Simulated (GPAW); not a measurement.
# Sb (P2_1/m) in GPAW: band structure with PBEsol

Aim: the band structure of Sb with PBEsol.

Everything below comes from runs of GPAW 26.7.0. Logs are shortened: lines on timing, memory, paths and dates and some standing lists are left out, and cuts for length are marked. The log counts tension as positive stress, the text compression.

## 1. The crystal as given

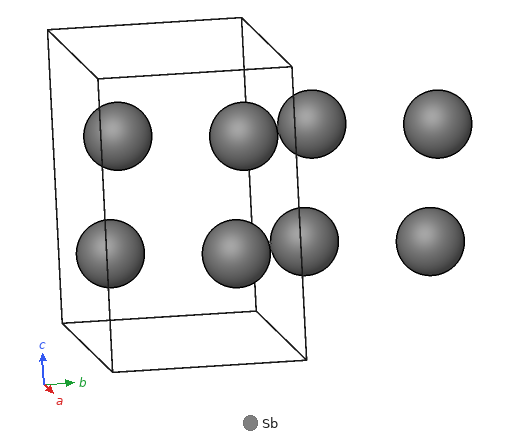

The structure, seen slightly off an axis (antimony grey).

This isn't the form of Sb at room conditions, which is rhombohedral.

## 2. Band structure, PBEsol

Input file run.py:

```python
from ase import Atoms
from ase.dft.bandgap import bandgap
from ase.io import write
from ase.units import GPa
from gpaw import GPAW, PW, setup_paths

setup_paths.insert(0, '.')

atoms = Atoms(['Sb', 'Sb', 'Sb', 'Sb'],
              cell=[[4.5277, 0.0, 0.0],
                    [0.0, 4.4211, 0.0],
                    [-1.320519, 0.0, 6.364348]],
              scaled_positions=[[0.33993, 0.25, 0.68367],
                                [0.936638, 0.75, 0.762758],
                                [0.063362, 0.25, 0.237242],
                                [0.66007, 0.75, 0.31633]],
              pbc=True)

calc = GPAW(mode=PW(600),
            xc='PBEsol',
            kpts={'size': (4, 4, 3), 'gamma': True},
            occupations={'name': 'fermi-dirac', 'width': 0.05},
            nbands=46,
            convergence={'density': 1e-05, 'energy': 1e-05},
            maxiter=150,
            txt='gpaw.txt')
atoms.calc = calc
energy = atoms.get_potential_energy()
forces = atoms.get_forces()
stress = atoms.get_stress()
calc.write('gs.gpw')
write('result.traj', atoms)
print(f'Energy: {energy:.6f} eV')
print('Forces (eV/A):')
print(forces.round(4))
print('Stress (GPa):', (stress / GPa).round(3))
print('Fermi level:', round(calc.get_fermi_level(), 4), 'eV')
print(f'Gap: {bandgap(calc)[0]:.4f} eV, direct: {bandgap(calc, direct=True)[0]:.4f} eV')

path = atoms.cell.bandpath('GYHCEM1AXH1,MDZ,YD', npoints=80, eps=1e-4)
bs_calc = calc.fixed_density(kpts=path, symmetry='off', nbands=71,
                             convergence={'bands': 'CBM+6.0', 'eigenstates': 1e-6}, txt='bands.txt')
bs = bs_calc.band_structure()
bs.write('bs.json')
print(f'Gap on the path: {bandgap(bs_calc)[0]:.4f} eV')
```

Potentials or basis: PAW data sets generated in the run's folder for this functional, pw.

The run is started by

```
$ gpaw-setup -f PBEsol Sb
$ OMP_NUM_THREADS=1 python run.py
```

gpaw.txt:

```text
__  _  _
 | _ |_)|_||  |
 |__||  | ||/\| - 26.7.0

Input parameters:
  mode=PW(ecut=600.0),
  convergence={'density': 1e-05, 'energy': 1e-05},
  kpts=MonkhorstPack(size=(4, 4, 3), gamma=True),
  maxiter=150,
  nbands=46,
  occupations=Occupations(name='fermi-dirac', width=0.05),
  xc=XC(name='PBEsol')

Diagonalizing LCAO Hamiltonian
Converting LCAO to pw mode

                 Sb

         Sb
               Sb

       Sb

Atoms  # Å, Bohr magnetons
|   | symbol |         x |        y |        z |    initial magnetic moments |
|---|--------|-----------|----------|----------|-----------------------------|
| 0 |     Sb |  0.636302 | 1.105275 | 4.351114 | ( 0.0000,  0.0000,  0.0000) |
| 1 |     Sb |  3.233579 | 3.315825 | 4.854457 | ( 0.0000,  0.0000,  0.0000) |
| 2 |     Sb | -0.026398 | 1.105275 | 1.509891 | ( 0.0000,  0.0000,  0.0000) |
| 3 |     Sb |  2.570879 | 3.315825 | 2.013234 | ( 0.0000,  0.0000,  0.0000) |

Unit cell  # Å
| periodic |         x |        y |        z |  lengths |     angles |
|----------|-----------|----------|----------|----------|------------|
|      yes |  4.527700 | 0.000000 | 0.000000 | 4.527700 |  90.000000 |
|      yes |  0.000000 | 4.421100 | 0.000000 | 4.421100 | 101.721803 |
|      yes | -1.320519 | 0.000000 | 6.364348 | 6.499900 |  90.000000 |

Number of symmetries: 2
Symmetry operations  # r_c * U_cc + t_c -> r_c
|   | kind |            matrix            |
|---|------|------------------------------|
| 0 |  E   |  1, 0, 0,  0, 1, 0,  0, 0, 1 |
| 1 |  i   | -1, 0, 0,  0,-1, 0,  0, 0,-1 |

BZ-sampling:
  Number of BZ points: 48
  Number of IBZ points: 26

  Monkhorst-Pack size: [4, 4, 3]
  Monkhorst-Pack shift: [0.125, 0.125, 0.0]

K-points  # in reciprocal-cell coordinates
|     |                                coordinates |     weight |
|-----|--------------------------------------------|------------|
|   0 | (  0.00000000,   0.00000000,   0.00000000) | 0.02083333 |
|   1 | (  0.00000000,   0.00000000,   0.33333333) | 0.04166667 |
|   2 | (  0.00000000,   0.25000000,  -0.33333333) | 0.04166667 |
|   3 | (  0.00000000,   0.25000000,   0.00000000) | 0.04166667 |
|   4 | (  0.00000000,   0.25000000,   0.33333333) | 0.04166667 |
|   5 | (  0.00000000,   0.50000000,   0.00000000) | 0.02083333 |
|   6 | (  0.00000000,   0.50000000,   0.33333333) | 0.04166667 |
|   7 | (  0.25000000,  -0.25000000,  -0.33333333) | 0.04166667 |
|   8 | (  0.25000000,  -0.25000000,   0.00000000) | 0.04166667 |
|   9 | (  0.25000000,  -0.25000000,   0.33333333) | 0.04166667 |
| ... |                                            |            |
|  25 | (  0.50000000,   0.50000000,   0.33333333) | 0.04166667 |

Plane wave coefficients: 4284
Cutoff: 600.0 eV

Spin-components: 1 (collinear spins)
Bands:           46
Projectors:      24
Spin-degeneracy: 2
Datatype:        complex128

Parallelization:
  kpt:    1
  domain: 1
  band:   1

Density:
  Valence electrons: 60.0
  Components: 1
  Grid points: [27 25 40]
  Charge: 0.0  # |e|

Potential:
  Grid points: [27 25 40]

species:
  Sb:
    name:    Antimony
    Z:       51.0
    valence: 15
    core:    36
    charge:  0.0  # [|e|]
    compensation charges:
      type: gauss
      rc: 0.36  # [Å]
      lmax: 2
    cutoffs:
      filter: 2.23  # [Å]
      core: 2.23  # [Å]
    projectors
    | kind |    occ | energy [eV] | rcut [Å] |
    |------|--------|-------------|----------|
    |   5s |  2.000 |     -12.861 |    1.154 |
    |   5p |  3.000 |      -4.846 |    1.233 |
    |   4d | 10.000 |     -33.456 |    1.196 |
    |    s |        |      14.351 |    1.154 |
    |    p |        |      22.365 |    1.233 |
    |    d |        |      -6.245 |    1.196 |

    Using partial waves for Sb as LCAO basis

Reference energy: -704819.133848  # eV

eigensolver:
  PPCG
  Converge bands: occupied
  niter=2

density mixing:
  MSR1-Mixer
  Pratt-step length: 0.05
  Maximum mixing coefficient: 0.75
  Old densities: 10
  SVD Regularization: 0.005
  Good broyden scale: 1.0
  Trust region scale: 1.0
  Backstep threshold: 4.0
  History deletion threshold: 6.0
  Fourier metric: weight=20.0, sigma=0.015

occupation numbers:
  Fermi-Dirac:
    width: 0.0500  # eV

poisson solver:
  ecut: 4800.0  # eV

xc functional:
  name: PBEsol with 2 nearest neighbor stencil

convergence criteria:
- Maximum integral of absolute [dens]ity change: 1e-05 electrons / valence electron
- Maximum [total energy] change in last 3 cyles: 1e-05 eV / valence electron
- Maximum integral of absolute [eigenst]ate change: 4e-08 eV^2 / valence electron
maximum number of iterations: 150

SCF iterations
|iter     | |      energy | eigst |  dens |
|---------|-|-------------|-------|-------|
|iter:   1| |  -18.722638 | +0.68 |       |
|iter:   2| |  -18.914167 | -1.05 | -1.67 |
|iter:   3| |  -19.018828 | -1.46 | -1.70 |
|iter:   4| |  -18.911176 | -2.13 | -1.79 |
|iter:   5| |  -18.904807 | -3.07 | -2.10 |
|iter:   6| |  -18.889087 | -3.11 | -2.22 |
|iter:   7| |  -18.887380 | -3.82 | -2.60 |
|iter:   8| |  -18.887337 | -4.77 | -3.25 |
|iter:   9| |  -18.887340c| -5.87 | -4.05 |
|iter:  10| |  -18.887341c| -7.08 | -4.60 |
|iter:  11| |  -18.887341c| -7.85c| -5.13c|

Converged in 11 steps
Energy contributions relative to reference atoms: (reference = -704819.133848)

Energy contributions:
  Kinetic:          -9.166533
  Coulomb:           4.712899
  Zero:              0.680622
  External:          0.000000
  Xc:              -15.107010
  Entropy:          -0.014640
  Spinorbit:         0.000000
  ----------------------------
  Free energy:     -18.894661
  Extrapolated:    -18.887341

dipole moment: (-0.000001, -0.000002, -0.000003)  # |e|*Ang

Fermi level: 5.803
Eigenvalues  # (at kpt = [0.000, 0.000, 0.000])
| band index |      eig [eV] | occ [0-2] |
|------------|---------------|-----------|
|          0 |       -23.138 |     2.000 |
|        ... |               |           |
|         21 |        -3.832 |     2.000 |
|         22 |        -1.355 |     2.000 |
|         23 |        -0.431 |     2.000 |
|         24 |         1.725 |     2.000 |
|         25 |         2.533 |     2.000 |
|         26 |         3.200 |     2.000 |
[... 8 lines left out ...]
|         35 |         9.457 |     0.000 |
|         36 |         9.896 |     0.000 |
|        ... |               |           |
|         45 |        15.524 |     0.000 |

No gap
No difference between direct/indirect transitions

Forces  # eV/Ang
|        x |        y |        z |
|----------|----------|----------|
| -0.02533 |  0.00003 | -0.03126 |  # Sb   0
|  0.07201 | -0.00005 | -0.10097 |  # Sb   1
| -0.07201 |  0.00005 |  0.10097 |  # Sb   2
|  0.02533 | -0.00003 |  0.03126 |  # Sb   3

Stress tensor  # eV/Ang^3
|        x |        y |        z |
|----------|----------|----------|
| 0.019583 | 0.000000 | 0.000153 |
| 0.000000 | 0.016481 | 0.000000 |
| 0.000153 | 0.000000 | 0.014633 |

# Writing to gs.gpw (mode='')
```

stdout:

```text
Energy: -18.887341 eV
Forces (eV/A):
[[-0.0253  0.     -0.0313]
 [ 0.072  -0.     -0.101 ]
 [-0.072   0.      0.101 ]
 [ 0.0253 -0.      0.0313]]
Stress (GPa): [3.138 2.641 2.344 0.    0.025 0.   ]
Fermi level: 5.8027 eV
Gap: 0.0000 eV, direct: 0.0000 eV
Gap on the path: 0.0000 eV
```

bands.txt:

```text
Diagonalizing LCAO Hamiltonian
Converting LCAO to pw mode
convergence criteria:
- Maximum integral of absolute [eigenst]ate change: 1e-06 eV^2 / valence electron
maximum number of iterations: 150

SCF iterations
|iter     | |      energy | eigst |  dens |
|---------|-|-------------|-------|-------|
|iter:   1| |             | +0.93 |       |
[... 88 lines left out ...]
         [ 0.        ,  0.18181818,  0.5       ],
         [ 0.        ,  0.22727273,  0.5       ],
         [ 0.        ,  0.27272727,  0.5       ],
         [ 0.        ,  0.31818182,  0.5       ],
         [ 0.        ,  0.36363636,  0.5       ],
         [ 0.        ,  0.40909091,  0.5       ],
         [ 0.        ,  0.45454545,  0.5       ],
         [ 0.        ,  0.5       ,  0.5       ]])),
  maxiter=150,
  nbands=71,
  occupations=Occupations(name='fermi-dirac', width=0.05),
  symmetry=Symmetry(point_group=False, time_reversal=False),
  xc=XC(name='PBEsol')
```

It took 5.9 min on 1 thread of Arm Neoverse V2, shared host; peak memory 0.76 GiB.

What came out:

```
Free energy             : -18.8947 eV
Pressure                : -2.7 GPa
Largest force           : 0.124 eV/Å
Band gap along the path : none (metal or under the smearing width)
```

Forces in eV/Å, atoms in the order of the input:
```
Sb  -0.025  0.000 -0.031
Sb   0.072  0.000 -0.101
Sb  -0.072  0.000  0.101
Sb   0.025  0.000  0.031
```

Stress tensor (GPa, compression positive):
```
-3.14  0.00 -0.02
 0.00 -2.64  0.00
-0.02  0.00 -2.34
```

Levels at the corners of the path, in eV from the Fermi level:
| point | band 28 | band 29 | band 30 | band 31 | band 32 | band 33 |
| --- | --- | --- | --- | --- | --- | --- |
| Γ | -1.98 | -1.21 | 0.02 | 2.17 | 2.85 | 3.09 |
| Y | -1.96 | -1.57 | -1.42 | 0.79 | 2.01 | 2.32 |
| H | -0.91 | -0.88 | -0.50 | -0.10 | 0.37 | 0.81 |
| C | -0.87 | -0.72 | -0.56 | -0.18 | 0.90 | 1.22 |
| E | -3.67 | -1.11 | -1.11 | 2.08 | 2.08 | 3.72 |
| M1 | -3.42 | -1.33 | -1.33 | 2.02 | 2.02 | 3.33 |
| A | -3.34 | -2.13 | -2.13 | 0.97 | 0.97 | 5.14 |
| X | -0.94 | -0.74 | -0.54 | 0.44 | 1.24 | 1.43 |
| H1 | -0.91 | -0.88 | -0.50 | -0.10 | 0.37 | 0.81 |
| M | -3.42 | -1.33 | -1.33 | 2.02 | 2.02 | 3.33 |
| D | -1.46 | -0.69 | -0.69 | 0.27 | 0.27 | 1.09 |
| Z | -1.24 | -0.95 | -0.95 | 0.56 | 0.56 | 1.45 |
| Y | -1.96 | -1.57 | -1.42 | 0.79 | 2.01 | 2.32 |
| D | -1.46 | -0.69 | -0.69 | 0.27 | 0.27 | 1.09 |

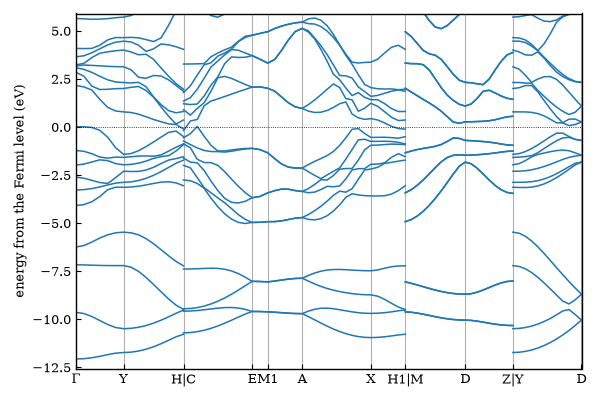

Bands along the path. Deeper bands lie below the picture.

Caveat: spin-orbit coupling is left out, which moves the levels of the heavy elements.
